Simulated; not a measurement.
**Single-point calculation of TiAl$_{3}$**

The run: single-point calculation of TiAl$_{3}$ (slab, 12 atoms in the cell). Method and program: DFT PBE, scalar-relativistic, plane waves, PAW, no spin polarisation.

The structure derives from a Materials Project entry. It belongs to a series of runs on one base structure; here: (0 0 1) slab cut from the bulk. Figures and captions count atoms from 1; the log counts them from 0 in places.

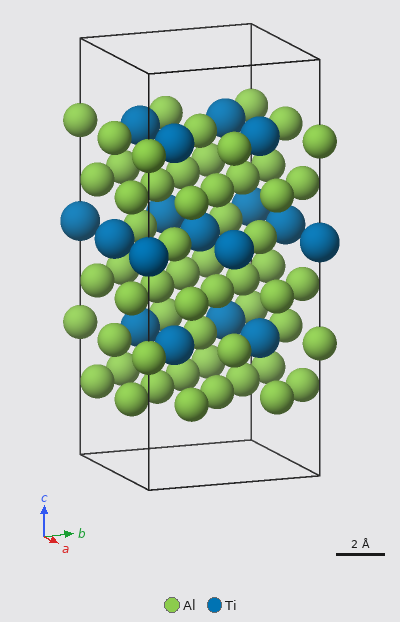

Fig. 1: The structure (spheres-only view of the 2 × 2 repeat of the cell, with the vacuum cut short, seen slightly off an axis). An atom can appear more than once, as a periodic image.

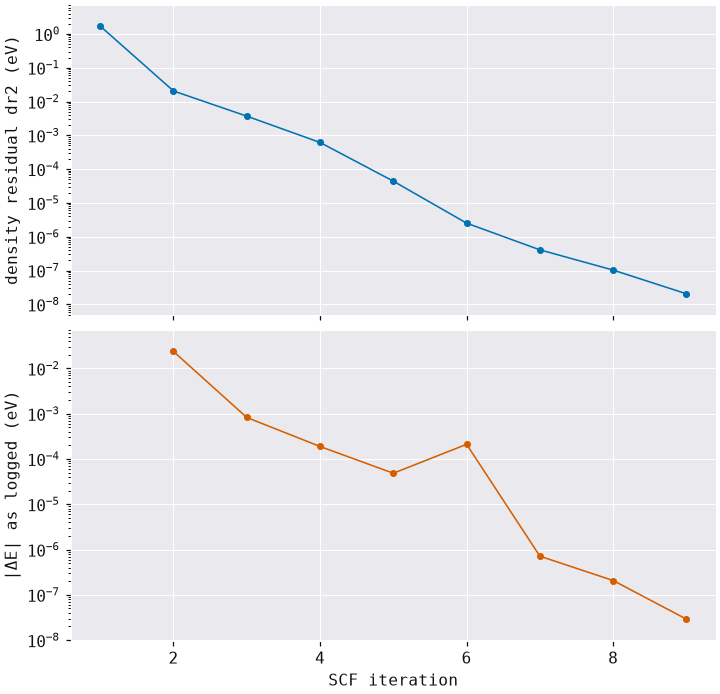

Fig. 2: Convergence of the self-consistent field: density residual dr2 and size of the energy change against the SCF iteration. The residual falls at every step.

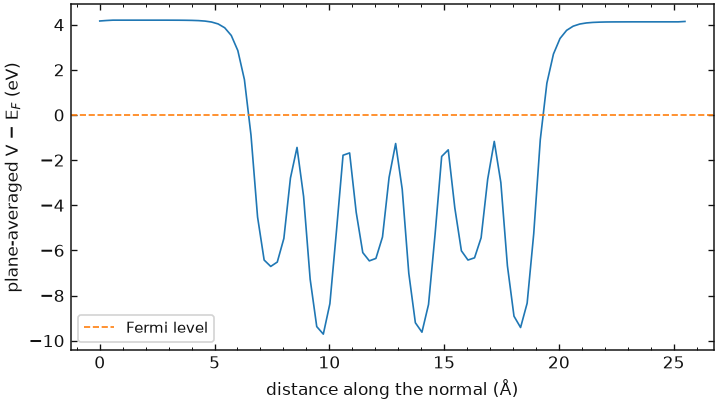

Fig. 3: Plane average of the electrostatic potential energy of an electron across the cell, from the Fermi level. The vacuum level lies 4.13 eV above the Fermi level on the upper side and 4.20 eV on the lower.

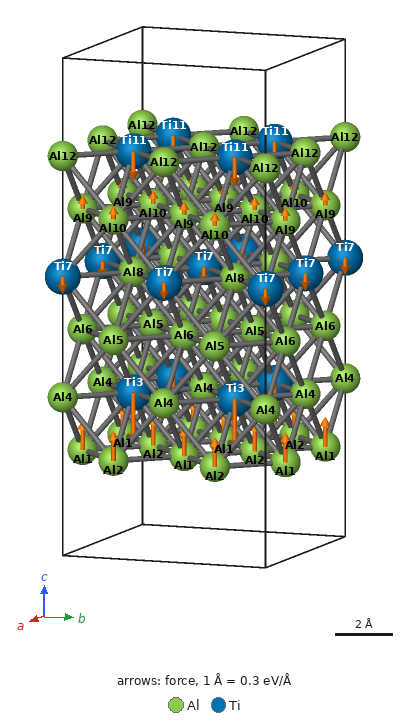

Fig. 4: Forces on the atoms as orange arrows (ball-and-stick view of the 2 × 2 repeat of the cell, with the vacuum cut short, seen slightly off an axis; atoms are numbered from 1 in the order of the input). The largest act on Ti3 (0.55 eV/Å); Al1, Al2 (0.32 eV/Å); Ti11 (0.32 eV/Å); Ti7 (0.19 eV/Å). The geometry is not a stationary point of this energy.

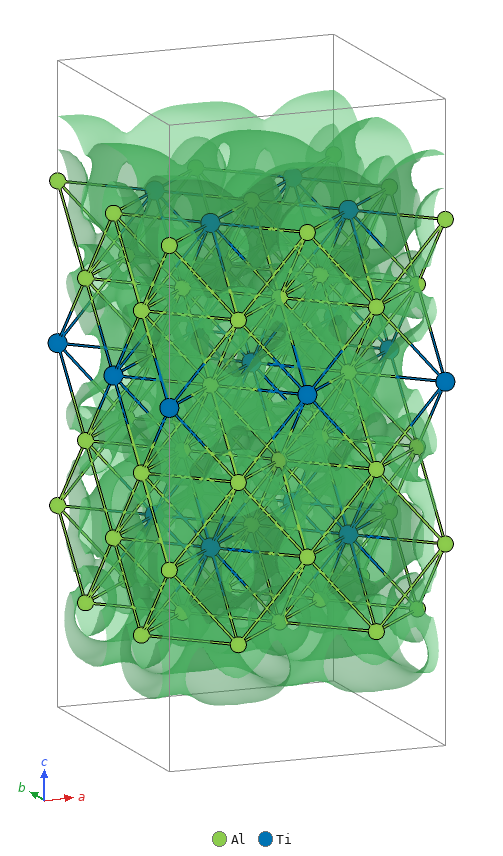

Fig. 5: Isosurface of the ELF at 0.55 (green), seen slightly off an axis. Only the valence region is drawn (cores and ρ < 0.01 e/Å³ removed). Sticks mark near contacts. The ELF exceeds this value in sheets that run through the cell in two directions, counted in one cell of 12 atoms. Ti–Al (2.72 Å): the ELF is about 0.35 at the midpoint (nearly free electrons, as in a simple metal). The fields are those of the smooth PAW valence density.

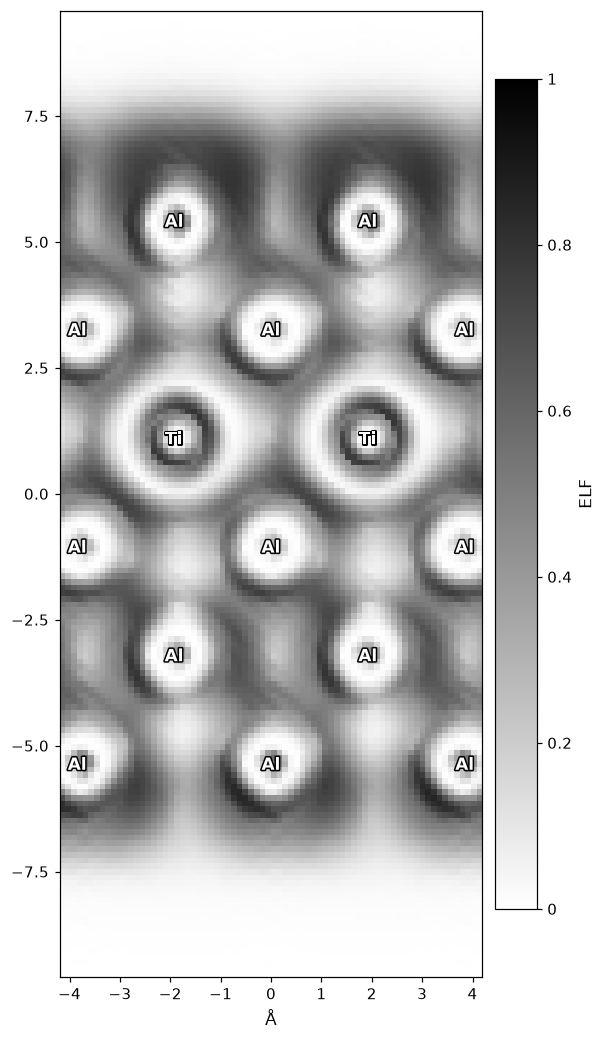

Fig. 6: ELF on the (010) plane of the calculation cell, a cut from vacuum to vacuum. The section cuts through Al and Ti sites. Al–Al (2.89 Å): the ELF peaks at about 0.65 between the atoms. Ti–Al (2.89 Å): the ELF is about 0.40 at the midpoint (metallic bonding. The strong features right at Ti lie inside the PAW spheres (semicore, d or f shells) and say nothing about bonding.

These pictures come from the run below.

### Input file
```yaml
crystal:
  lattice:
    - [3.8453468587, 0.0, 0.0]
    - [0.0, 3.8453468587, 0.0]
    - [0.0, 0.0, 25.7785119906]
  atoms:
    - { symbol: Al, position: [0.5, 0.0, 0.2909399892] }
    - { symbol: Al, position: [0.0, 0.5, 0.2909399892] }
    - { symbol: Ti, position: [0.5, 0.5, 0.3745639935] }
    - { symbol: Al, position: [0.0, 0.0, 0.3745639935] }
    - { symbol: Al, position: [0.0, 0.5, 0.4581879978] }
    - { symbol: Al, position: [0.5, 0.0, 0.4581879978] }
    - { symbol: Ti, position: [0.0, 0.0, 0.5418120022] }
    - { symbol: Al, position: [0.5, 0.5, 0.5418120022] }
    - { symbol: Al, position: [0.5, 0.0, 0.6254360065] }
    - { symbol: Al, position: [0.0, 0.5, 0.6254360065] }
    - { symbol: Ti, position: [0.5, 0.5, 0.7090600108] }
    - { symbol: Al, position: [0.0, 0.0, 0.7090600108] }
basis:
  ecutwfc: 420
kpoints:
  mp_grid: { grid: [9, 9, 1] }
hamiltonian:
  xc: pbe
scf:
  occupations: { method: gaussian, width: 0.1 }
output:
  forces: true
  stress: true
  eigenvalues: true
  write_density: true
  write_potential: true
  elf: true
  volumetric_format: npy
efield:
  axis: 3
  dipole_correction: true
  ramp_width: 0.04
```

Run as:
```bash
dft run input.yaml --threads 1 --pin off --max-ram 2560MiB --backend cpu --events-out ev --progress --plain --runs-dir out
```

### Output
```
Engine: dft, x86_64-unknown-linux-gnu
Pseudopotentials: kind: paw
Pseudopotential: Al, paw, valence charge 3, recommended cutoff 420 eV (normal), Al.paw
Pseudopotential: Ti, paw, valence charge 12, recommended cutoff 420 eV (normal), Ti.paw
Functional definition: PBE
  parameter kappa = 0.804
  parameter beta = 0.06672455060314922
  exchange = pbe_x(kappa = kappa, mu = beta*pi^2/3)
  correlation = pbe_c(beta = beta)
Crystal: 12 atoms, lattice volume = 381.179 Å³
Basis set: ecut = 420 eV, 7511 PW (Γ), exchange–correlation on 54×54×360 points (8 copies of the dense FFT grid, shifted against one another)
Bands: 44, of which v1, the nominal top of the filled ones, is band 32 counted from 1 (31 counted from 0)
Symmetry: 8 space group operations
Space group: P4mm (ITA 99), of the structure as read, at distance tolerance 7.3e-5 Å
k-points: 15 of 81
Non-local potential: Al, projectors of the file, l = 0: 2, l = 1: 2, l = 2: 1
Non-local potential: Ti, projectors of the file, l = 0: 3, l = 1: 2, l = 2: 3, l = 3: 1
PAW form: soft (Blöchl's): semilocal exchange-correlation on the pseudo side does not see the compensation charge
PAW one-centre angular grid: Al, 110 points (default); XC on 64 Gauss nodes
PAW one-centre angular grid: Ti, 590 points (default); XC on 64 Gauss nodes
Initial density: superposition of atomic densities (neutral atoms: chi_scale 0, normalization atom), corrected by the library's trained network
Initial wavefunctions: pseudopotential atomic-orbital guess
Functional: x = pbe(κ = 0.804, μ = 0.2195149727645171), c = pbe(β = 0.06672455060314922)
SCF iter   1: F=—  HF=-12337.938617 eV  |F-HF|=—  |Δ(HF+E_count)|=         —  Δρ=4.93e-3  dr2=1.70e0  ethr=1.77e-3  p=0.016 e·Å  D=7.73e-3 V/Å  ΔV_dip=-0.20 eV  dr2_dipole=1.42e0  V_vac-E_F(+/−)=4.13/4.33 eV  ⟨swp⟩=10.2  Hψ=3582  notcnv=0
efield: sawtooth ramp at fractional position 0.9800 (placed from the atoms, in the widest stretch of the axis that holds none; the zero of the levels goes with the place), width 0.0400; the density the first Hamiltonian is built on has a dipole p = 0.016 e·Å; the dipole correction subtracts the counter field D = 7.73e-3 V/Å, which shifts the + side's vacuum level by -0.20 eV against the − side's; the planar-averaged density in the ramp window peaks in size at 1.1e-5 e/Å³
preconditioner: auto → LDOS  [metal: Δε(μ)=0.003 eV  Ē_g=4.909 eV  σ=0.100 eV  W_gap=0.02  n_scr=52 (ndim 8)  ℏωp=11.9 eV  f_vac=0.414  D(μ)=8.52/eV (n_scr^D=52)  β→1.0]
SCF iter   2: F=—  HF=-12337.914870 eV  |F-HF|=—  |Δ(HF+E_count)|=   2.37e-2  Δρ=1.15e-3  dr2=2.05e-2  ethr=1.77e-3  p=0.001 e·Å  D=6.07e-4 V/Å  ΔV_dip=-0.02 eV  dr2_dipole=8.06e-4  V_vac-E_F(+/−)=4.16/4.17 eV  ⟨swp⟩=1.0  Hψ=780  notcnv=0  defer=5
SCF iter   3: F=—  HF=-12337.915697 eV  |F-HF|=—  |Δ(HF+E_count)|=   8.27e-4  Δρ=4.74e-4  dr2=3.69e-3  ethr=3.25e-5  p=0.005 e·Å  D=2.45e-3 V/Å  ΔV_dip=-0.06 eV  dr2_dipole=7.59e-6  V_vac-E_F(+/−)=4.13/4.20 eV  ⟨swp⟩=2.1  Hψ=882  notcnv=0  defer=30
SCF iter   4: F=—  HF=-12337.915509 eV  |F-HF|=—  |Δ(HF+E_count)|=   1.89e-4  Δρ=1.84e-4  dr2=6.14e-4  ethr=5.86e-6  p=0.005 e·Å  D=2.53e-3 V/Å  ΔV_dip=-0.07 eV  dr2_dipole=9.31e-5  V_vac-E_F(+/−)=4.13/4.20 eV  ⟨swp⟩=2.0  Hψ=861  notcnv=0  defer=30
SCF iter   5: F=—  HF=-12337.915460 eV  |F-HF|=—  |Δ(HF+E_count)|=   4.85e-5  Δρ=5.13e-5  dr2=4.40e-5  ethr=9.75e-7  p=0.006 e·Å  D=2.77e-3 V/Å  ΔV_dip=-0.07 eV  dr2_dipole=1.83e-6  V_vac-E_F(+/−)=4.13/4.20 eV  ⟨swp⟩=2.0  Hψ=832  notcnv=0  defer=30
SCF iter   6: F=—  HF=-12337.915249 eV  |F-HF|=—  |Δ(HF+E_count)|=   2.11e-4  Δρ=1.46e-5  dr2=2.52e-6  ethr=6.98e-8  p=0.006 e·Å  D=2.83e-3 V/Å  ΔV_dip=-0.07 eV  dr2_dipole=7.87e-8  V_vac-E_F(+/−)=4.13/4.20 eV  ⟨swp⟩=2.4  Hψ=903  notcnv=0  defer=30
SCF iter   7: F=—  HF=-12337.915250 eV  |F-HF|=—  |Δ(HF+E_count)|=   7.14e-7  Δρ=6.27e-6  dr2=4.09e-7  ethr=4.00e-9  p=0.006 e·Å  D=2.84e-3 V/Å  ΔV_dip=-0.07 eV  dr2_dipole=1.47e-8  V_vac-E_F(+/−)=4.13/4.20 eV  ⟨swp⟩=2.3  Hψ=932  notcnv=0  defer=30
SCF iter   8: F=—  HF=-12337.915250 eV  |F-HF|=—  |Δ(HF+E_count)|=   2.07e-7  Δρ=3.30e-6  dr2=1.03e-7  ethr=1.59e-10  p=0.006 e·Å  D=2.85e-3 V/Å  ΔV_dip=-0.07 eV  dr2_dipole=1.88e-8  V_vac-E_F(+/−)=4.13/4.20 eV  ⟨swp⟩=24.3  Hψ=5665  notcnv=0
SCF iter   9: F=-12337.915250 eV  HF=-12337.915250 eV  |F-HF|=1.65e-8  |Δ(HF+E_count)|=   2.90e-8  Δρ=1.43e-6  dr2=2.05e-8  ethr=1.59e-10  p=0.006 e·Å  D=2.85e-3 V/Å  ΔV_dip=-0.07 eV  dr2_dipole=3.87e-9  V_vac-E_F(+/−)=4.13/4.20 eV  ⟨swp⟩=10.5  Hψ=3968  notcnv=0
SCF 1 converged in 9 iterations: F = -12337.915250 eV  dr2 = 2.05e-8
  greatest PAW one-centre occupation: 0.999 electrons in one spin orbital (limit 2), on the Ti atom at site 6 (counted from 0), in its partial waves of l = 0
WARN: The output density's exchange-correlation potential varies sharply where the density is thin. Do not read a vacuum level from v_tot or v_xc, or from such a field of the output density. On a cell that repeats whose density bears no net charge and no dipole along the vacuum's axis use v_es (v_loc + v_h of the components); under efield.dipole_correction with no amplitude use v_es + v_field, which holds any external_charges[].barrier, or the levels of the report's work_function block, which leave it out; under a non-zero efield.amplitude the vacuum is tilted and has no level; on a cell that repeats and bears such a dipole with no correction it is tilted too, and efield.dipole_correction with no amplitude gives each side of its ramp a level where efield: is served; in a cell that repeats whose density bears a net charge (total_charge, or a fill off its count) it is curved and has none; of a slab under crystal.periodic whose density bears no net charge use v_es, which has a level on each side, short of where the two are joined; of another it falls or rises all the way out and has none; of a slab beside external_charges read slab_vacuum_level instead, which it has where they leave it neutral. The grid or the basis barely resolves most such structure, and the values can differ between equally converged runs; as a rule a tighter scf.convergence.dr2_threshold does not remove it. Where the density itself ripples (under the LDA too) a higher basis.ecutwfc lessens it. The files hold the spikes' plane waves up to the density's cutoff. Files: v_tot_of_output_density and the like, and their columns of v_z.tsv (output.write_potential); v_xc_of_output_density and the like, and their columns of v_comp_z.tsv (output.write_potential_components). Measured: with its Gaussian average of σ = 0.25 Å subtracted twice, the exchange-correlation potential is over 0.1 eV at 160 of the grid points where the equally averaged density (valence and model cores) is under 1e-3 e/Å³, and 0.242 eV at the most among them, at an averaged density of 6.0e-8 e/Å³. See output.write_potential in the manual, Limitations
SCF converged after 9 iterations
Free energy (F): -12337.915250 eV
Harris-Foulkes:  -12337.915250 eV  (|F-HF|=1.65e-8)
Internal energy: -12337.864707 eV  (E = F + TS)
E sigma→0 (E₀):  -12337.889979 eV
Entropy (-TS):   -0.050543 eV (-4.212 meV/atom)
Fermi energy:    2.837487 eV
Dipole field:    D = 0.002910 V/Å  (p = 0.006130 e·Å, saw-weighted, corrected)
Work function:   Φ+ = 4.1267 eV   Φ− = 4.2017 eV
Levels:          The Fermi level and band energies are counted from a zero that moves with the ramp; work functions are not
--- Per-component energies (eV) ---
  E_band       = -886.157013
  E_kinetic    = 1020.908289
  E_local      = -30199.326428  (includes V_loc(G=0)·N_el)
  E_nonlocal   = 122.214442
  E_hartree    = 14671.485879
  E_xc         = -648.117945
  E_vxc        = -623.792815  (∫ρ·V_xc dr)
  E_paw        = -7351.745156  (= ΣΔE_a)
  E_vpaw       = -549.045666  (= ΣTr[D̂ρ^β])
  E_aug_tail   = 0.000349  (compensation charges beyond the density's cutoff)
  E_efield     = 0.000009  (sawtooth field / dipole correction)
  E_vefield    = -0.084673  (∫n·V_field dr)
  E_ewald      = 10046.715854
  E_smearing   = -0.050543  (= −TS)
  E_closure    = -0.000000  (closes the sum)
  Σ components = -12337.915250   (vs F -12337.915250, Δ=0.00e0)
--- Forces (eV/Å), atoms counted from 1 ---
  atom   1  Al     0.00000000     0.00000000     0.32191147
  atom   2  Al    -0.00000000     0.00000000     0.32191147
  atom   3  Ti    -0.00000000     0.00000000    -0.54832990
  atom   4  Al     0.00000000     0.00000000     0.07011026
  atom   5  Al    -0.00000000     0.00000000    -0.05795955
  atom   6  Al    -0.00000000     0.00000000    -0.05795955
  atom   7  Ti     0.00000000     0.00000000    -0.18768489
  atom   8  Al     0.00000000     0.00000000     0.06501275
  atom   9  Al     0.00000000     0.00000000     0.14324934
  atom  10  Al     0.00000000     0.00000000     0.14324934
  atom  11  Ti    -0.00000000     0.00000000    -0.31857304
  atom  12  Al    -0.00000000     0.00000000     0.10501240
  max |Σ_I F_I| component: 4.99e-5 eV/Å
--- Stress (GPa, compression-positive) ---
       -0.553652       0.000000       0.000000
        0.000000      -0.553652       0.000000
        0.000000       0.000000      -0.905456
  P = ⅓ Tr σ = -0.6709 GPa (-6.709 kbar)
--- Band table (eV; the first three rows and the last of 15) ---
  k-point 0: bands = ["-54.0180", "-53.8281", "-53.7299", "-30.4285", "-30.2267", "-30.2267", "-30.1370", "-30.1370", "-30.0919", "-30.0410", "-30.0410", "-29.9838", "-7.1185", "-6.5704", "-5.7946", "-4.1348", "-2.7486", "-1.1436", "0.6944", "0.8311", "1.1203", "1.5698", "1.5698", "1.7189", "1.7189", "1.7646", "2.0577", "2.1061", "2.1061", "2.5460", "2.8888", "3.5267", "3.5565", "3.5565", "3.6214", "3.6857", "3.9937", "3.9937", "4.7320", "4.9666", "5.0307", "5.0307", "5.2313", "5.5063"]
  k-point 1: bands = ["-54.0179", "-53.8280", "-53.7298", "-30.4283", "-30.2294", "-30.2265", "-30.1400", "-30.1368", "-30.0916", "-30.0440", "-30.0408", "-29.9835", "-6.9919", "-6.4470", "-5.6785", "-4.0161", "-2.6418", "-1.0435", "0.1117", "0.4147", "0.6175", "1.1348", "1.5566", "1.6380", "1.7435", "1.7947", "1.9640", "2.1033", "2.1045", "2.8249", "3.1037", "3.1778", "3.3380", "3.5341", "3.5393", "3.8026", "3.8409", "4.3640", "4.4612", "4.8312", "5.2209", "5.3483", "5.3630", "5.7876"]
  k-point 2: bands = ["-54.0176", "-53.8276", "-53.7294", "-30.4277", "-30.2363", "-30.2260", "-30.1476", "-30.1363", "-30.0909", "-30.0516", "-30.0403", "-29.9827", "-6.6155", "-6.0803", "-5.3330", "-3.6787", "-2.3672", "-1.2433", "-0.9375", "-0.7141", "-0.2723", "0.8852", "1.2311", "1.7308", "1.7346", "1.8328", "1.9541", "2.1128", "2.1875", "2.7143", "2.7562", "3.0909", "3.4360", "3.4663", "3.6436", "3.8429", "4.0742", "4.1091", "4.3009", "4.7591", "5.0736", "5.6510", "5.7427", "5.9982"]
  k-point 14: bands = ["-54.0160", "-53.8259", "-53.7277", "-30.4247", "-30.2463", "-30.2462", "-30.1586", "-30.1585", "-30.0871", "-30.0626", "-30.0625", "-29.9789", "-3.4903", "-3.1841", "-2.7017", "-2.1713", "-2.1633", "-1.9676", "-1.8435", "-1.6380", "-1.4266", "-0.8528", "-0.7014", "-0.1311", "-0.0070", "0.4566", "0.6318", "0.9863", "1.2567", "1.2733", "1.6276", "2.6640", "2.8223", "2.8417", "2.9350", "3.9746", "4.3535", "4.4464", "4.5238", "4.5529", "4.5741", "4.6470", "4.7070", "5.3794"]
```

### Summary

```json
{"quantity": "outcome", "value": "converged"}
{"quantity": "electrons treated", "value": "63"}
{"quantity": "free energy", "value": "−12337.9152 eV"}
{"quantity": "work function, top face", "value": "4.13 eV"}
{"quantity": "work function, bottom face", "value": "4.20 eV"}
{"quantity": "Fermi energy", "value": "2.837 eV"}
{"quantity": "gap on the k-point mesh", "value": "none (metallic)"}
{"quantity": "work function (upper face)", "value": "4.13 eV"}
{"quantity": "largest force (length of the vector)", "value": "0.548 eV/Å"}
{"quantity": "hardware", "value": "1 thread of Oxide Virtual Turin-like (Zen 5), 32 GiB of memory available, shared host"}
{"quantity": "wall time", "value": "46 s"}
{"quantity": "peak memory", "value": "0.62 GiB"}
```

### Notes

Warnings of the run: the exchange-correlation potential is rough where the density is thin.
